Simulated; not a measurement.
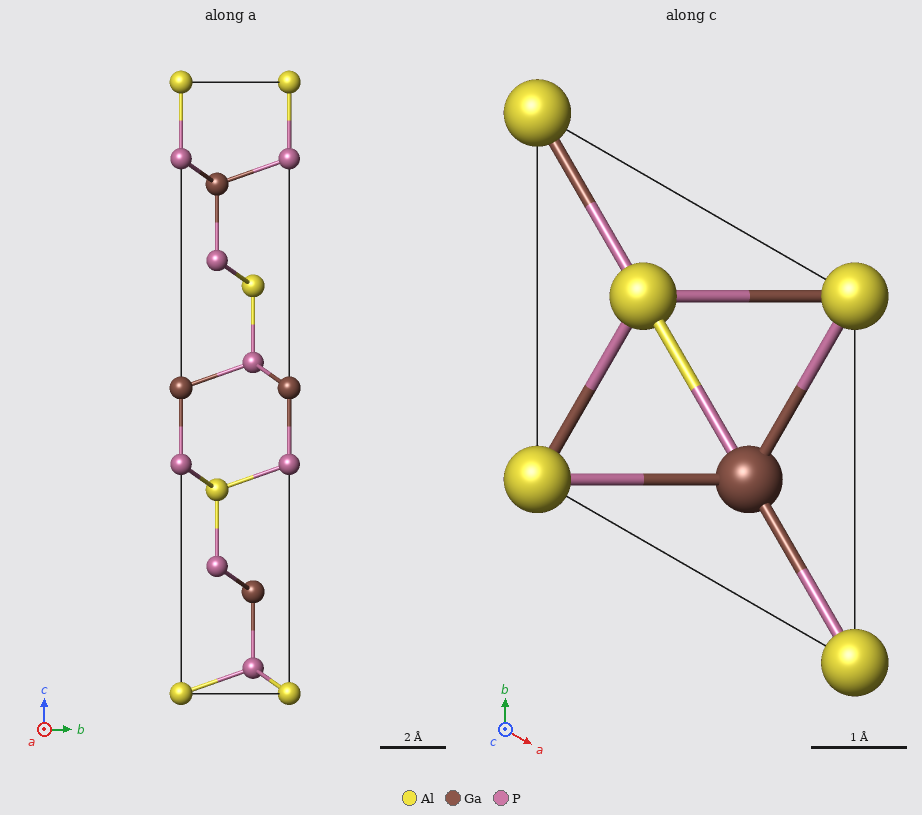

Shown here is a ball-and-stick view of the crystal, taken along the a axis and along the c axis. The frame is the conventional unit cell; atoms at its boundary are shown with their periodic copies.

AlGaP2, space group R3m (No. 160), a = 3.86 Å, b = 3.86 Å, c = 18.90 Å, α = 90.00°, β = 90.00°, γ = 120.00°.

Method: DFT PBEsol, scalar-relativistic, plane waves, PAW; a kinetic-energy cutoff of 420 eV, k-points about 0.16 Å⁻¹ apart, Gaussian smearing of 0.02 eV, no spin polarisation.

**Classify it as metallic or gapped, with the value.**

A semiconductor at this level, with a gap of 1.45 eV on the k-mesh (the true edges may lie between mesh points, so the gap can be somewhat smaller).

Provenance: a structure listed in the Materials Project, with elements exchanged, so it need not be a known form of the compound. The geometry is the end of a relaxation with DFT PBEsol, scalar-relativistic, plane waves, PAW.

The PBEsol cell relaxation behind this (4 atoms in its input) needed 89 s of wall time on one thread of Intel Xeon Platinum 8488C (Sapphire Rapids), with a peak memory of 0.66 GiB. The host was shared, and the program was a development build.
